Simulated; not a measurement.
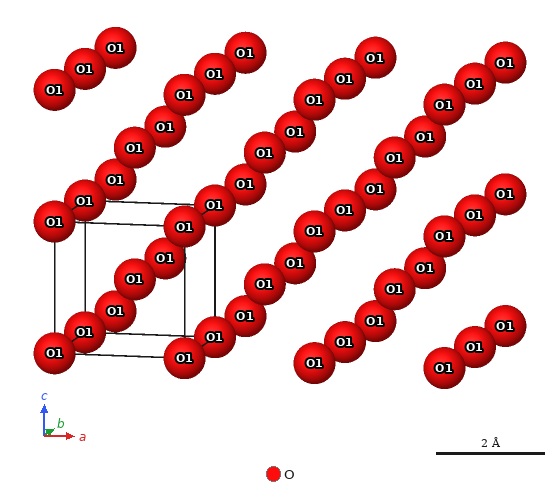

Reference structure: a symmetric starting cell of O (made from another compound by putting O in place of Se). Style: ball-and-stick. Shown: the conventional cell (2 times the calculation's cell), repeated 3 × 2 × 2 with one cell outlined, slightly off an axis. Lengths and directions refer to the drawn axes.

Theory: DFT PBEsol, scalar-relativistic, plane waves, PAW. (plane-wave cutoff 420 eV; k-point mesh 24 × 24 × 24; occupations gaussian; smearing width 0.1 eV; no spin polarisation)

Now this is done to it. All lengths are scaled by −3.2 % (volume −9.3 %), the atoms keeping their fractional coordinates. No relaxation follows. The starting cell wasn't computed here and needn't be at equilibrium, so the pressure needn't be due to the change alone.

Q: Predict the response.

A: The pressure is 9.5 GPa (not all of it need come from the change, since the unchanged cell can be under pressure at this level too). All forces vanish by symmetry. The space group stays Im-3m (No. 229).

Drawn alike, the variant:

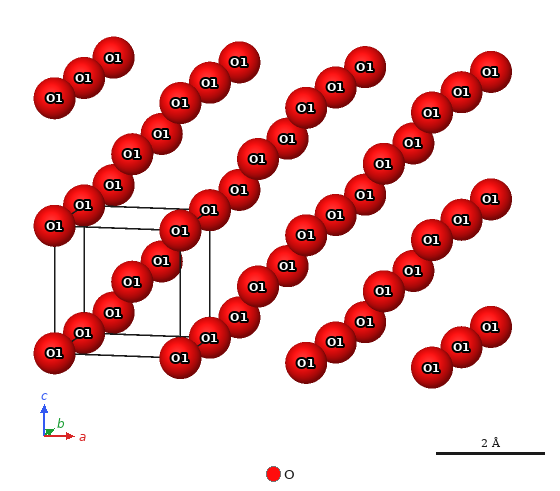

Run time: the PBEsol single point behind this took 5.9 s of wall time on one thread (processor not recorded). The command was `dft run input.yaml --threads 1 --pin off --max-ram 1331MiB --backend cpu --events-out ev --progress --plain --runs-dir out`. The program was a development build.
